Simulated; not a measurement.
## What a change does: geometry relaxation on LuNiC₂

System: LuNiC₂ (Amm2, 4 atoms in the cell).
Method of the first run: Kohn-Sham DFT of a periodic cell, PBE with D4, built-in PAW, spin-polarised.

The structure derives from a Materials Project entry. Text and figures count atoms from 1; the logs count them from 0 in places.

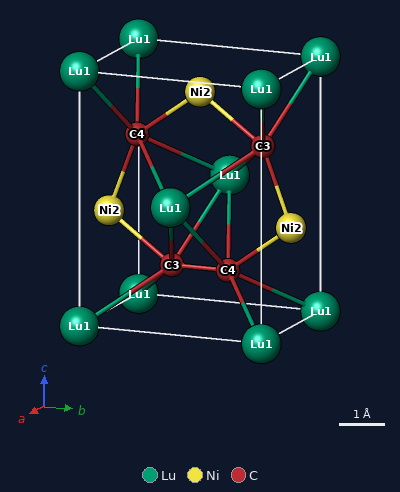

**Figure 1.** The starting structure (ball-and-stick view of the cell 2 times as large as that of the calculation, set on its symmetry axes, seen slightly off an axis; atoms are numbered from 1 in the order of the input). An atom can appear more than once, as a periodic image.

**Input, the first run**
```yaml
crystal:
  lattice:
    - [3.44770319, 0.0, 0.0]
    - [0.0, 2.22836484, 2.95699915]
    - [0.0, -2.22836484, 2.95699915]
  atoms:
    - { symbol: Lu, position: [0.0, 0.99823287, 0.99823287] }
    - { symbol: Ni, position: [0.5, 0.38890523, 0.38890523], spin: 1.0 }
    - { symbol: C, position: [0.5, 0.54479085, 0.85307206] }
    - { symbol: C, position: [0.5, 0.85307206, 0.54479085] }
hamiltonian:
  xc: pbe
  pseudopotentials: { kind: paw }
  dispersion: d4
magnetization:
  spin_polarized: true
kpoints:
  mp_grid: { grid: [8, 8, 8] }
scf:
  occupations: { method: fermi_dirac, width: 0.05 }
output:
  forces: true
  stress: true
  write_density: true
  write_potential: true
  elf: true
  volumetric_format: npy
relax:
  f_tol: 0.01
  max_steps: 40
  cell: { stress_tol: 0.05 }
```

Command:
```bash
dft run input.yaml --threads 2 --pin off --max-ram 5632MiB --backend cpu --events-out ev --progress --plain --runs-dir out
```

Hardware: 2 threads of Intel Xeon @ 2.90GHz (Ice Lake), 16 GiB of memory available, shared host.

**Output, shortened to warnings, some set-up lines, iterations and results (the first run)**
```
WARN: the starting moments were not kept: the SCF closed with an absolute magnetisation of 4.1e-6 μB, where they sum to 1 μB in size (1 site). That is at most 0.1 of that sum. Measured as dr2_m measures the in/out step, that magnetisation stands 1.2e-11 eV from none, at or under the dr2_threshold of 1.0e-7 eV: it is no larger than a step whose dr2_m would equal this threshold. The system may hold …
Basis set: ecut = 420 eV, 893 PW (Γ), exchange–correlation on 48×50×50 points (8 copies of the dense FFT grid, shifted against one another)
Symmetry: 4 space group operations
k-points: 105 of 512 (time reversal used)
Initial density: superposition of atomic densities (chi_scale 0.1, normalization cell, long waves kept (reshape's long-wave potential 0.00 eV rms))
[...]
SCF iter   1: F=—  HF=-21079.867389 eV  |F-HF|=—  |Δ(HF+E_count)|=         —  Δρ=1.37e-1 (↑1.37e-1 ↓1.07e-1)  dr2=2.14e1  dr2_m=1.34e-1  M=0.593 μB ∫|m|=0.844 μB  β_m=0.30  …
SCF iter   2: F=—  HF=-21074.466998 eV  |F-HF|=—  |Δ(HF+E_count)|=    5.40e0  Δρ=4.82e-2 (↑2.99e-2 ↓4.82e-2)  dr2=1.12e0  dr2_m=2.25e-1  M=0.408 μB ∫|m|=0.656 μB  β_m=0.29  …
SCF iter   3: F=—  HF=-21074.895667 eV  |F-HF|=—  |Δ(HF+E_count)|=   4.29e-1  Δρ=3.70e-2 (↑2.69e-2 ↓3.70e-2)  dr2=6.13e-1  dr2_m=2.29e-1  M=0.329 μB ∫|m|=0.569 μB  β_m=0.54  …
SCF iter   4: F=—  HF=-21076.096732 eV  |F-HF|=—  |Δ(HF+E_count)|=    1.20e0  Δρ=4.42e-2 (↑9.96e-3 ↓4.42e-2)  dr2=9.73e-1  dr2_m=1.36e-1  M=0.113 μB ∫|m|=0.270 μB  β_m=0.82  …
SCF iter   5: F=—  HF=-21076.426080 eV  |F-HF|=—  |Δ(HF+E_count)|=   3.29e-1  Δρ=1.61e-2 (↑1.61e-2 ↓1.27e-2)  dr2=2.09e-1  dr2_m=1.98e-3  M=0.016 μB ∫|m|=0.046 μB  β_m=0.65  …
[... 72 lines ...]
SCF iter   6: F=—  HF=-21076.353776 eV  |F-HF|=—  |Δ(HF+E_count)|=  3.64e-11  Δρ=1.83e-7 (↑1.83e-7 ↓1.83e-7)  dr2=4.97e-11  dr2_m=1.18e-16  M=-0.000 μB ∫|m|=0.000 μB  …
SCF iter   7: F=—  HF=-21076.353776 eV  |F-HF|=—  |Δ(HF+E_count)|=  7.28e-12  Δρ=4.79e-8 (↑4.79e-8 ↓4.73e-8)  dr2=6.15e-12  dr2_m=5.50e-17  M=-0.000 μB ∫|m|=0.000 μB  …
SCF iter   8: F=-21076.353776 eV  HF=-21076.353776 eV  |F-HF|=1.09e-11  |Δ(HF+E_count)|=  7.28e-12  Δρ=1.04e-7 (↑1.04e-7 ↓1.04e-7)  dr2=1.26e-11  dr2_m=7.76e-18  M=-0.000 μB …
SCF 7 converged in 8 iterations: F = -21076.353776 eV  dr2 = 1.26e-11
relax step   7: F+E_penalty+E_count = -21076.35377588 eV  Δ(F+E_penalty+E_count) = +5.880e-5 eV  max|allowed force component| = 1.969e-4 eV/Å  Δτ_max = 0.0000 Å  P = -0.002 …
basis re-selected at this cell: Δ(F+E_penalty+E_count) = +5.880e-5 eV, ΔP = -0.004 GPa vs the last step (what re-selecting the basis moved, of the pressure what is left beyond the Pulay correction that the steps carried, after the strain that the cell walked since its last selection, with what the …
SCF converged after 8 iterations
Magnetization: -0.0000 μB (25.5000 up, 25.5000 down)
Absolute magnetization: 0.0000 μB (∫|ρ↑−ρ↓|, with the PAW one-centre terms)
Spin contamination: 0.0000 ħ² per cell (⟨S²⟩ above its minimum at these occupations)
Per-site moments (μB) at R_I (Å): [(3.491008770068232e-11, 1.0570124807670596), (-7.678136612918195e-10, 0.788216468846576), (2.7173062258734733e-11, 0.567589825226981), (2.7173106494670464e-11, 0.567589825226981)]
Free energy (F): -21076.353776 eV
Harris-Foulkes:  -21076.353776 eV  (|F-HF|=1.09e-11)
Internal energy: -21076.345326 eV  (E = F + TS)
E sigma→0 (E₀):  -21076.349551 eV
Entropy (-TS):   -0.008450 eV (-2.112 meV/atom)
Fermi energy:    17.014239 eV
--- Per-component energies (eV) ---
  E_band       = -183.218893
  E_kinetic    = 884.313305
  E_local      = -10304.939368  (includes V_loc(G=0)·N_el)
  E_nonlocal   = 1260.776542
  E_hartree    = 4323.758253
  E_xc         = -402.584699
  E_vxc        = -491.489439  (∫ρ·V_xc dr)
  E_paw        = -9198.464847  (= ΣΔE_a)
  E_vpaw       = -179.396782  (= ΣTr[D̂ρ^β])
  E_aug_tail   = 0.000599  (compensation charges beyond the density's cutoff)
  E_ewald      = -7638.097211
  E_disp       = -1.107901  (pairwise vdW)
  E_smearing   = -0.008450  (= −TS)
  E_closure    = -0.000000  (closes the sum)
  Σ components = -21076.353776   (vs F -21076.353776, Δ=0.00e0)
--- Forces (eV/Å), atoms counted from 1 ---
  atom   1  Lu     0.00000000     0.00000000     0.00019694
  atom   2  Ni     0.00000000     0.00000000    -0.00014720
  atom   3  C     -0.00000000    -0.00004550    -0.00002475
  atom   4  C      0.00000000     0.00004550    -0.00002475
  max |Σ_I F_I| component: 2.51e-7 eV/Å
--- Stress (GPa, compression-positive) ---
       -0.024710      -0.000000       0.000000
       -0.000000      -0.010014      -0.000000
        0.000000      -0.000000       0.028767
  P = ⅓ Tr σ = -0.0020 GPa (-0.020 kbar)
--- Relaxed structure (6 steps of the walk, 5 accepted, 1 SCFs on fresh bases) ---
[...]
```

The second run used a changed input.

**The two runs side by side**

```tsv
quantity	the first run	the second run
outcome	converged	converged
free energy per atom (eV)	−5269.0884	−5269.1257
energy per atom, smearing taken to zero (eV)	−5269.0874	−5269.1246
gap on the mesh (eV)	0.00	0.00
net moment of the cell (μB)	0.00	0.00
absolute moment of the cell (μB)	0.00	0.00
pressure (GPa)	0.00	0.00
volume per atom (Å³)	11.35	11.31
largest force (eV/Å)	0.000	0.000
SCF iterations	68	76
irreducible k-points	105	105
wall time (shared host)	2 min	2.4 min
```

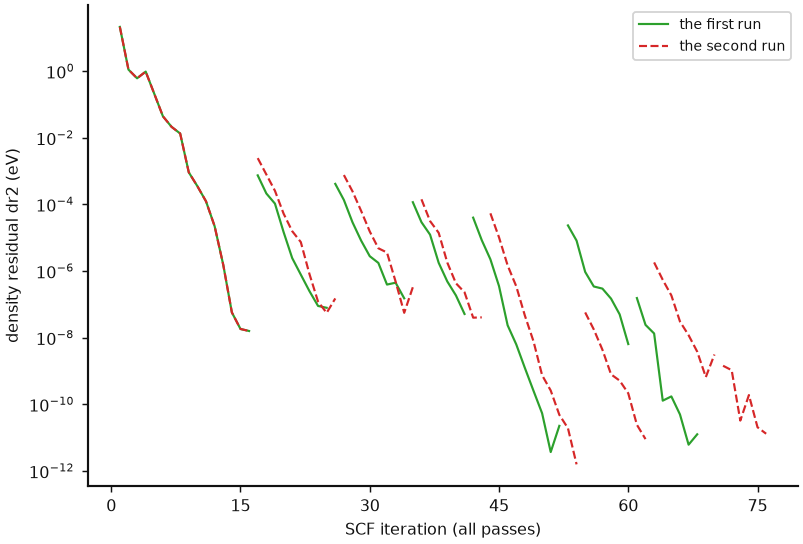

**Figure 2.** Convergence of the two runs: density residual dr2 against the SCF iteration. A break in a curve parts two SCF passes. The first run takes 68 iterations in all, and the second run takes 76.

Which change of the input explains these differences?

The change (lines with − go, lines with + come):
```diff
-  dispersion: d4
+  dispersion: d3bj
```

The total energies belong to different models, so their difference says nothing on which is more stable or more accurate. The volume per atom goes from 11.35 to 11.31 Å³. The SCF takes 76 iterations over all geometry steps against 68.

**Output, shortened to warnings, some set-up lines, iterations and results (the second run)**
```
WARN: the starting moments were not kept: the SCF closed with an absolute magnetisation of 4.1e-6 μB, where they sum to 1 μB in size (1 site). That is at most 0.1 of that sum. Measured as dr2_m measures the in/out step, that magnetisation stands 1.2e-11 eV from none, at or under the dr2_threshold of 1.0e-7 eV: it is no larger than a step whose dr2_m would equal this threshold. The system may hold …
Basis set: ecut = 420 eV, 893 PW (Γ), exchange–correlation on 48×50×50 points (8 copies of the dense FFT grid, shifted against one another)
Symmetry: 4 space group operations
k-points: 105 of 512 (time reversal used)
Initial density: superposition of atomic densities (chi_scale 0.1, normalization cell, long waves kept (reshape's long-wave potential 0.00 eV rms))
[...]
SCF iter   1: F=—  HF=-21080.016010 eV  |F-HF|=—  |Δ(HF+E_count)|=         —  Δρ=1.37e-1 (↑1.37e-1 ↓1.07e-1)  dr2=2.14e1  dr2_m=1.34e-1  M=0.593 μB ∫|m|=0.844 μB  β_m=0.30  …
SCF iter   2: F=—  HF=-21074.615620 eV  |F-HF|=—  |Δ(HF+E_count)|=    5.40e0  Δρ=4.82e-2 (↑2.99e-2 ↓4.82e-2)  dr2=1.12e0  dr2_m=2.25e-1  M=0.408 μB ∫|m|=0.656 μB  β_m=0.29  …
SCF iter   3: F=—  HF=-21075.044289 eV  |F-HF|=—  |Δ(HF+E_count)|=   4.29e-1  Δρ=3.70e-2 (↑2.69e-2 ↓3.70e-2)  dr2=6.13e-1  dr2_m=2.29e-1  M=0.329 μB ∫|m|=0.569 μB  β_m=0.54  …
SCF iter   4: F=—  HF=-21076.245354 eV  |F-HF|=—  |Δ(HF+E_count)|=    1.20e0  Δρ=4.42e-2 (↑9.96e-3 ↓4.42e-2)  dr2=9.73e-1  dr2_m=1.36e-1  M=0.113 μB ∫|m|=0.270 μB  β_m=0.82  …
SCF iter   5: F=—  HF=-21076.574702 eV  |F-HF|=—  |Δ(HF+E_count)|=   3.29e-1  Δρ=1.61e-2 (↑1.61e-2 ↓1.27e-2)  dr2=2.09e-1  dr2_m=1.98e-3  M=0.016 μB ∫|m|=0.046 μB  β_m=0.65  …
[... 82 lines ...]
SCF iter   4: F=—  HF=-21076.502720 eV  |F-HF|=—  |Δ(HF+E_count)|=  2.44e-10  Δρ=4.28e-7 (↑4.11e-7 ↓4.28e-7)  dr2=1.90e-10  dr2_m=3.58e-14  M=0.000 μB ∫|m|=0.000 μB  β_m=0.64 …
SCF iter   5: F=—  HF=-21076.502720 eV  |F-HF|=—  |Δ(HF+E_count)|=  5.09e-11  Δρ=1.34e-7 (↑1.25e-7 ↓1.34e-7)  dr2=2.05e-11  dr2_m=9.77e-15  M=0.000 μB ∫|m|=0.000 μB  β_m=0.52 …
SCF iter   6: F=-21076.502720 eV  HF=-21076.502720 eV  |F-HF|=2.18e-11  |Δ(HF+E_count)|=  7.28e-12  Δρ=9.32e-8 (↑8.86e-8 ↓9.32e-8)  dr2=1.31e-11  dr2_m=3.08e-15  M=0.000 μB …
SCF 8 converged in 6 iterations: F = -21076.502720 eV  dr2 = 1.31e-11
relax step   8: F+E_penalty+E_count = -21076.50271985 eV  Δ(F+E_penalty+E_count) = +5.070e-6 eV  max|allowed force component| = 2.033e-4 eV/Å  Δτ_max = 0.0000 Å  P = +0.001 …
basis re-selected at this cell: Δ(F+E_penalty+E_count) = +5.070e-6 eV, ΔP = -0.000 GPa vs the last step (what re-selecting the basis moved, of the pressure what is left beyond the Pulay correction that the steps carried, after the strain that the cell walked since its last selection, with what the …
SCF converged after 6 iterations
Magnetization: 0.0000 μB (25.5000 up, 25.5000 down)
Absolute magnetization: 0.0000 μB (∫|ρ↑−ρ↓|, with the PAW one-centre terms)
Spin contamination: 0.0000 ħ² per cell (⟨S²⟩ above its minimum at these occupations)
Per-site moments (μB) at R_I (Å): [(-5.859966957047496e-11, 1.0564624948478418), (1.4164924032925797e-8, 0.7876062885325328), (-1.529215379815377e-10, 0.5671728747978374), (-1.529215433960912e-10, 0.5671728747978374)]
Free energy (F): -21076.502720 eV
Harris-Foulkes:  -21076.502720 eV  (|F-HF|=2.18e-11)
Internal energy: -21076.494212 eV  (E = F + TS)
E sigma→0 (E₀):  -21076.498466 eV
Entropy (-TS):   -0.008507 eV (-2.127 meV/atom)
Fermi energy:    17.079318 eV
--- Per-component energies (eV) ---
  E_band       = -179.957868
  E_kinetic    = 884.674545
  E_local      = -10291.081326  (includes V_loc(G=0)·N_el)
  E_nonlocal   = 1260.762844
  E_hartree    = 4318.375127
  E_xc         = -402.710054
  E_vxc        = -491.657636  (∫ρ·V_xc dr)
  E_paw        = -9198.466545  (= ΣΔE_a)
  E_vpaw       = -179.406935  (= ΣTr[D̂ρ^β])
  E_aug_tail   = 0.000593  (compensation charges beyond the density's cutoff)
  E_ewald      = -7646.788380
  E_disp       = -1.261016  (pairwise vdW)
  E_smearing   = -0.008507  (= −TS)
  E_closure    = -0.000000  (closes the sum)
  Σ components = -21076.502720   (vs F -21076.502720, Δ=0.00e0)
--- Forces (eV/Å), atoms counted from 1 ---
  atom   1  Lu     0.00000000     0.00000000     0.00004876
  atom   2  Ni     0.00000000    -0.00000000    -0.00000411
  atom   3  C     -0.00000000    -0.00020327    -0.00002206
  atom   4  C     -0.00000000     0.00020327    -0.00002206
  max |Σ_I F_I| component: 5.39e-7 eV/Å
--- Stress (GPa, compression-positive) ---
       -0.000978       0.000000       0.000000
        0.000000       0.001896      -0.000000
        0.000000      -0.000000       0.001574
  P = ⅓ Tr σ = 0.0008 GPa (0.008 kbar)
--- Relaxed structure (6 steps of the walk, 5 accepted, 2 SCFs on fresh bases) ---
[...]
```

For both runs: Warnings: starting moments were lost or changed.
